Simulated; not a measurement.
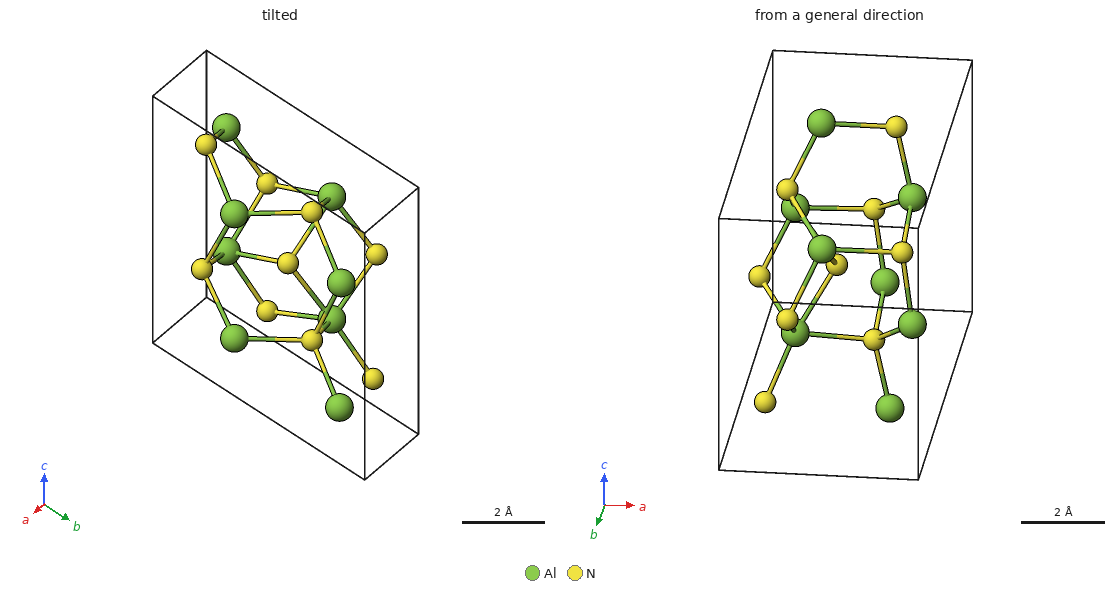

View slightly off an axis and from a general direction, drawn as a ball-and-stick model. The lines enclose the supercell; boundary atoms appear with their images. The host is AlN, in a cell of 16 sites, and the cell is neutral.

Question: Which defect is modelled here, and what are its neighbours?

Answer: An interstitial nitrogen atom. It is bonded to three Al in a trigonal pyramidal arrangement at about 2.0 Å.

Theory: DFT PBE, scalar-relativistic, plane waves, PAW. Numerical settings: wavefunction cutoff 420 eV, the zone sampled with 4×4×4 points, Gaussian smearing of 0.01 eV, collinear spins.

Question: Is the defect magnetic?

Answer: Yes, a net moment of 3.0 μB per cell in this solution.

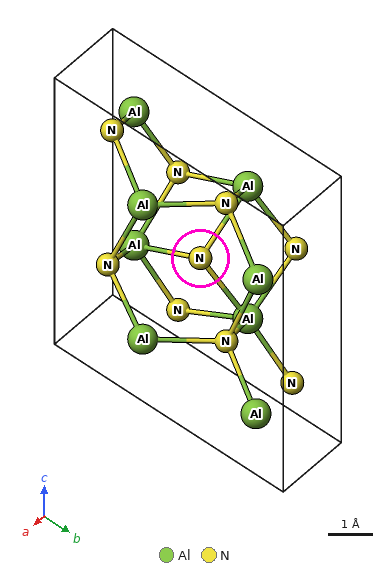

The same cell with a ring at the defect's site.

The atoms were relaxed in the host's cell with DFT PBE, scalar-relativistic, plane waves, PAW.

Cost: the PBE relaxation behind this (17 atoms in its input) took 44 s (wall time) on 4 threads of Arm Neoverse V1, with a peak memory of 0.59 GiB. The machine was shared with other jobs. The program was a development build.
